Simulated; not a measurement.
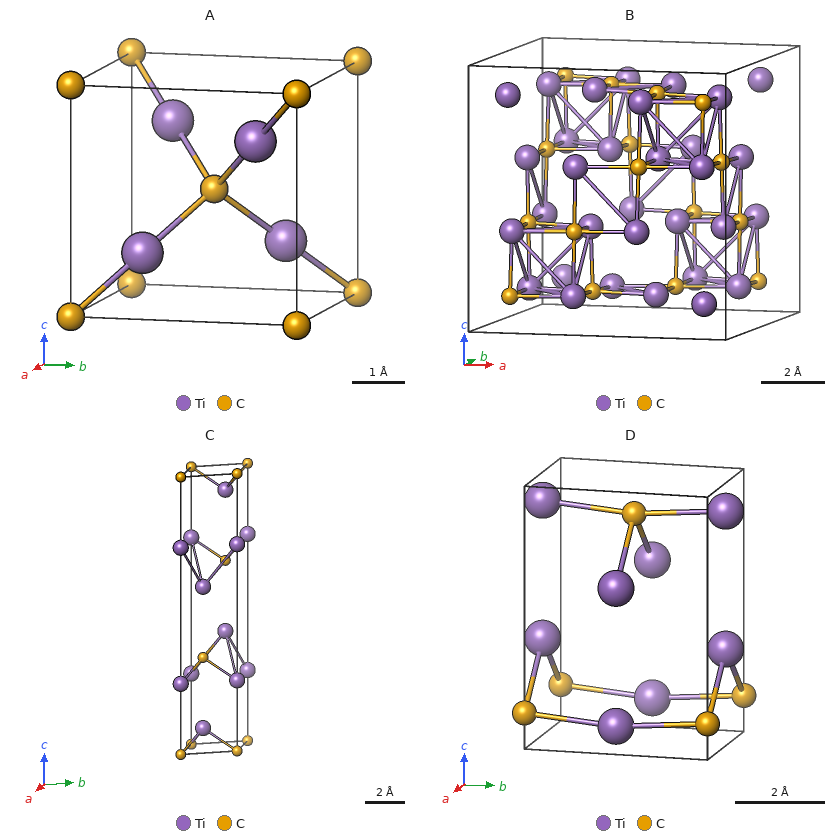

Four structures of Ti2C, each relaxed to rest (conventional cells in solid outline, small ones repeated, each panel with its own scale). Method: DFT PBE, scalar-relativistic, plane waves, PAW, without spin polarisation.

### What are the structures shown?

A: cuprite (Cu₂O) type, Pn-3m; B: 48 atoms a cell on a face-centred cubic lattice, Fd-3m; C: 9 atoms a cell on a rhombohedral (trigonal R) lattice, R-3m; D: 6 atoms a cell on a primitive orthorhombic lattice, Pmmn.

### Rank them by energy, lowest first.

B, then C (+12 meV/atom), D (+44 meV/atom) and A (+875 meV/atom), energies at zero smearing.

### Collect the results in a table.

| panel | structure | E − E(lowest) (meV/atom) | volume (Å³/atom) | gap (eV) |
| --- | --- | --- | --- | --- |
| B | Fd-3m | 0 | 13.4 | metal |
| C | R-3m | 12 | 13.2 | metal |
| D | Pmmn | 44 | 13.3 | metal |
| A | Pn-3m | 875 | 15.8 | metal |

Some of these may be structure types tried for this composition rather than known phases, and the most stable form need not be among them. Gaps are taken on the k-mesh, the band path or extra points of each run.

Wall-clock times: PBE single point (3 runs, 3 to 12 atoms), 6.8 s to 2.9 min each on 1 to 2 threads; PBE cell relaxation (6 atoms), 2.2 min on one thread. They ran on various Arm Neoverse and Intel Xeon processors. This isn't a like-for-like benchmark. The hosts were shared, and the program was a development build.
